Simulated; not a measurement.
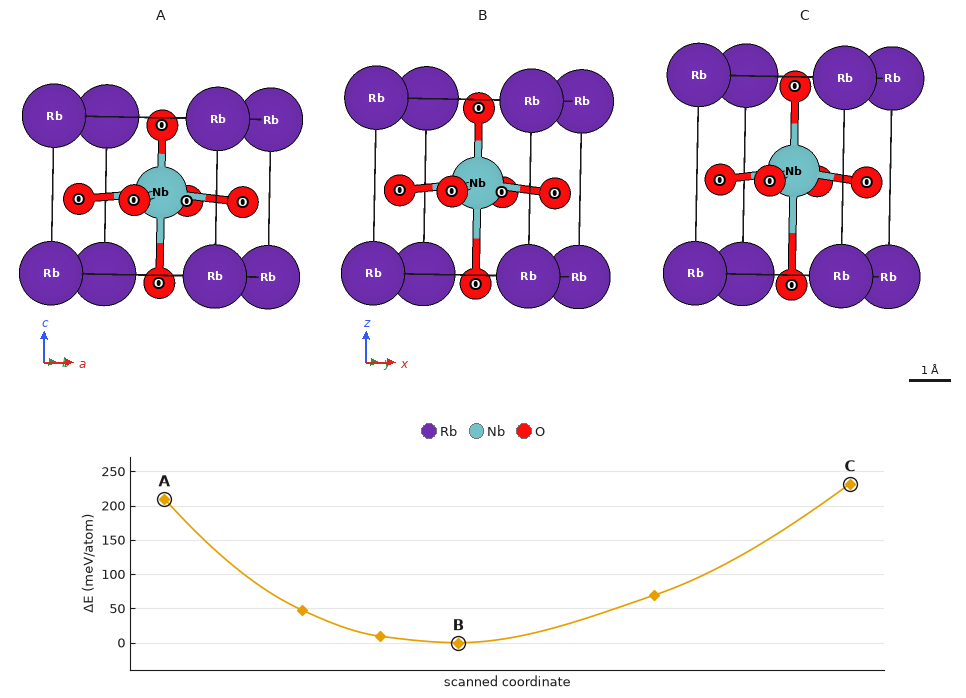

Frames of a one-coordinate scan of a crystal of RbNbO$_{3}$ (P4mm). x, y and z are the Cartesian axes of the input. A ball-and-stick model of the cell of the calculation, seen along the b axis, with a slight tilt.

Level of theory: DFT PBE, scalar-relativistic, plane waves, PAW. Settings: plane-wave cutoff 420 eV; k-point mesh 8 × 8 × 8; occupations gaussian; smearing width 0.05 eV; no spin polarisation. Energies (free energies at the smearing named) are counted from the cell as listed in its source, which wasn't relaxed.

### What is being scanned?

The ratio of the cell's length along z to its lengths across, counted as 1 for the reference, is changed at fixed volume (a c/a path), with the atoms kept at their fractional coordinates. In the frames the relative ratio is 0.85 (A), 1.00 (B), 1.20 (C). Of the computed points the lowest is at the relative ratio 1.00, 0.0 meV/atom. At the ends of the scan the energy is 210.0 meV/atom (0.85) and 231.9 meV/atom (1.20). The unrelaxed reference is under a pressure of 1.8 GPa. The distortion keeps the space group P4mm. At the relative ratio 1.20 the cell of the drawing goes a 4.009 → 3.772 Å, b 4.009 → 3.772 Å, c 4.315 → 4.873 Å.

Time and hardware: 6 of the runs behind this (PBE single point; inputs of 5 atoms) needed 14 to 18 s of wall time each (median 15 s), on one thread (processor not recorded). Launch command: `dft run input.yaml --threads 1 --pin off --max-ram 1228MiB --backend cpu --events-out ev --progress --plain --runs-dir out`. The program was a development build.
